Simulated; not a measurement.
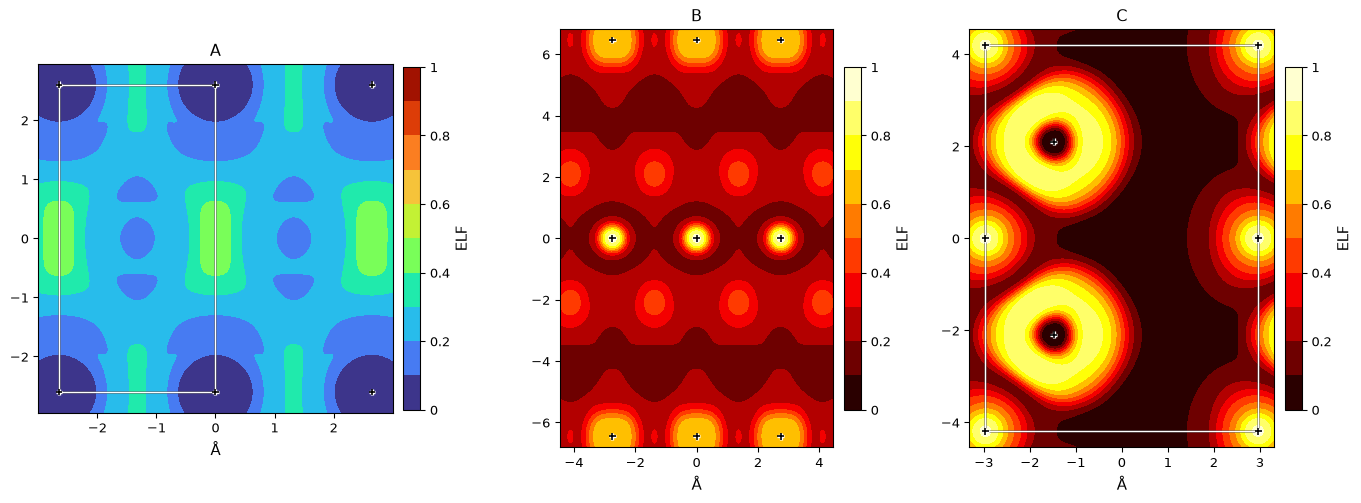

The electron localisation function of 3 systems, each on a plane through atoms (crosses mark nuclei in the plane).

Theory: DFT PBE, scalar-relativistic, plane waves, PAW.

System 1: Zn, the (100) plane of the conventional cell. Space group P6₃/mmc; changed on purpose from its base cell (volume × 1.03, shape and atoms relaxed).

System 2: CdS, the (011) plane of the conventional cell. Space group F-43m.

```
CELL_PARAMETERS angstrom
5.92642 0.00000 0.00000
0.00000 0.00000 -5.92642
0.00000 5.92642 0.00000
ATOMIC_POSITIONS crystal
Cd 0.50000 0.50000 0.00000
Cd 0.00000 0.50000 0.50000
Cd 0.00000 0.00000 0.00000
Cd 0.50000 0.00000 0.50000
S 0.25000 0.75000 0.25000
S 0.75000 0.75000 0.75000
S 0.75000 0.25000 0.25000
S 0.25000 0.25000 0.75000
```

System 3: CuPt, the (100) plane of the conventional cell. Space group R-3m; a structure from a database of computed crystals, not necessarily the ambient phase; computed without spin polarisation.

```
CELL_PARAMETERS angstrom
2.74217 0.00000 0.00000
-1.37108 2.37479 0.00000
0.00000 0.00000 12.92353
ATOMIC_POSITIONS crystal
Cu 0.00000 0.00000 0.00000
Cu 0.66667 0.33333 0.33333
Cu 0.33333 0.66667 0.66667
Pt 0.33333 0.66667 0.16667
Pt 0.00000 0.00000 0.50000
Pt 0.66667 0.33333 0.83333
```

Match each panel to its system.

Panel A is system 1, Zn: the plane holds Zn. Zn–Zn (2.65 Å): the ELF is about 0.35 at the midpoint. Panel B is system 3, CuPt: the plane holds Cu and Pt. Pt–Pt (2.74 Å): the ELF is about 0.30 at the midpoint; no shared electron pair shows on this line. Panel C is system 2, CdS: the plane holds Cd and S. Cd–S (2.57 Å): the ELF peaks at about 0.90 in the valence shell of S, 0.8 Å from its nucleus, and is about 0.35 at the midpoint.

Wall time of the runs with 2 atoms in the input: PBE fixed-volume relaxation, 27 s; PBE single point, 41 s; PBE cell relaxation, 1.9 min. They ran on one thread of Intel Xeon Platinum 8259CL (Skylake/Cascade Lake). Launch command: `dft run input.yaml --threads 1 --pin off --max-ram 2560MiB --backend cpu --events-out ev --progress --plain --runs-dir out`. Each time covers all that its run computed. The hosts were shared with other jobs. The program was a development build.
